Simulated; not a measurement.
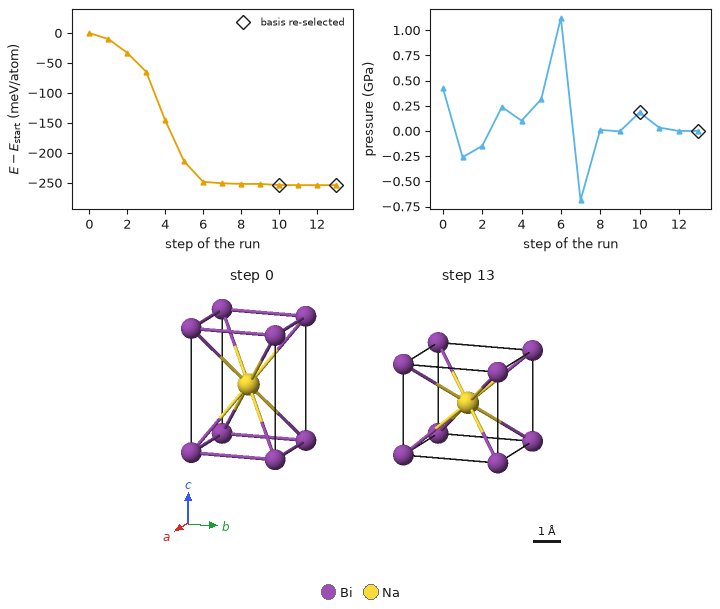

First and last geometry of a relaxation of crystalline NaBi (set up in P4/mmm), with the history of the run. Style: ball-and-stick. Shown: the cell of the calculation, slightly off an axis.

The run lets cell and atoms move.

Theory: Kohn-Sham DFT of a periodic cell, HSEsol, built-in PAW.

Input file:
```yaml
crystal:
  lattice:
    - [3.40520362, 0.0, 0.0]
    - [0.0, 3.40520362, 0.0]
    - [0.0, 0.0, 4.86713862]
  atoms:
    - { symbol: Bi, position: [0.0, 0.0, 0.0] }
    - { symbol: Na, position: [0.5, 0.5, 0.5] }
hamiltonian:
  xc:
    exchange: hjs_pbesol
    correlation: pbesol
    exx: { coeff: 0.25, omega: 0.207 }
  pseudopotentials: { kind: paw }
kpoints:
  mp_grid: { grid: [4, 4, 3] }
scf:
  occupations: { method: fermi_dirac, width: 0.05 }
output:
  forces: true
  stress: true
  eigenvalues: true
relax:
  f_tol: 0.01
  max_steps: 40
  cell: { stress_tol: 0.05 }
```

Launched with:
```bash
dft run input.yaml --threads 2 --pin off --max-ram 5632MiB --backend cpu --events-out ev --progress --plain --runs-dir out
```

Read the history and describe the run.

Answer. It converged. After 11 accepted moves (13 points after the start) the energy has fallen by 254 meV per atom. All forces vanish by symmetry, so only the cell relaxes. The pressure goes from 0.43 to 0.00 GPa. The SCF was repeated twice at an unchanged geometry on a basis and grid sized afresh for the cell, which shifted the energy by 1.9 meV per atom at most. The atoms keep their places relative to the cell (all moves are under 0.005 Å). The drawn cell changes as follows: a = b 3.405 → 3.838 Å (+12.7 %), c 4.867 → 3.561 Å (−26.8 %); the volume changes by −7.0 %. Among the contacts that change: Bi–Bi 3.405 → 3.838 Å, Na–Na 3.405 → 3.838 Å, Bi–Na 3.423 → 3.246 Å. The space group stays P4/mmm (No. 123). Cost: 2.7 min on 2 threads of Intel(R) Xeon(R) Processor @ 2.70GHz, with other jobs on the host, peak memory 0.79 GiB.

Limits of the set-up: the k-point mesh is coarse for a cell with partly filled bands.
